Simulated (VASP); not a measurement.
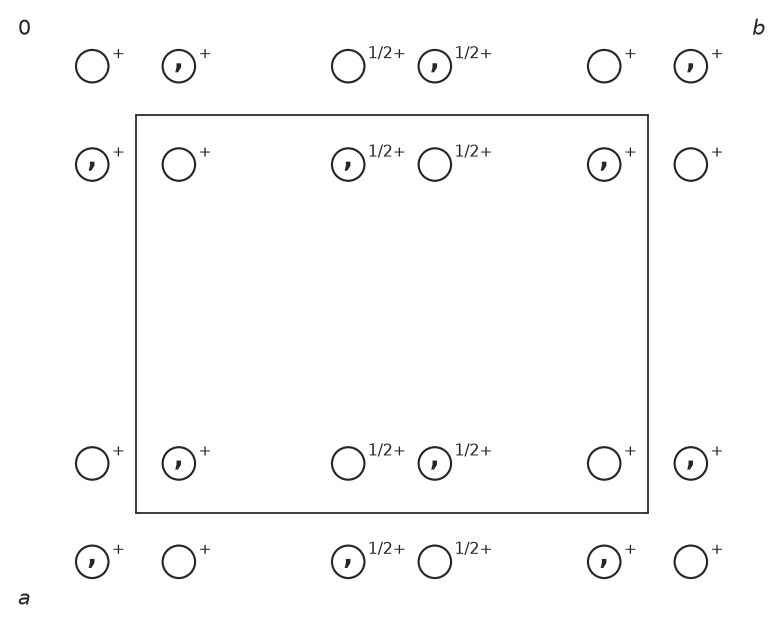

General positions of a space group, projected down c, computed from the operations of a computed or model structure of composition LuNiC2.

A circle is a general position, a comma marks the mirror image, + and − with a fraction give the height (along the projection axis: ½+ is ½ plus the coordinate, − is its negative), and a split circle stands for two positions above each other.

Q: Which space group is it?

A: No. 38, Amm2; A-centred orthorhombic, point group mm2, 8 general positions a cell.

Q: Write the general positions (in any order).

A: For each centring vector (0, 0, 0), (0, 1/2, 1/2):
x, y, z; −x, −y, z; −x, y, z; x, −y, z

The RPBE cell relaxation behind this (4 atoms in its input) took 23 min of wall time on one MPI rank of Intel Xeon Platinum 8488C (Sapphire Rapids). Command: `mpirun -np 1 vasp_std > vasp.out`. The host was shared, so the time is rough.
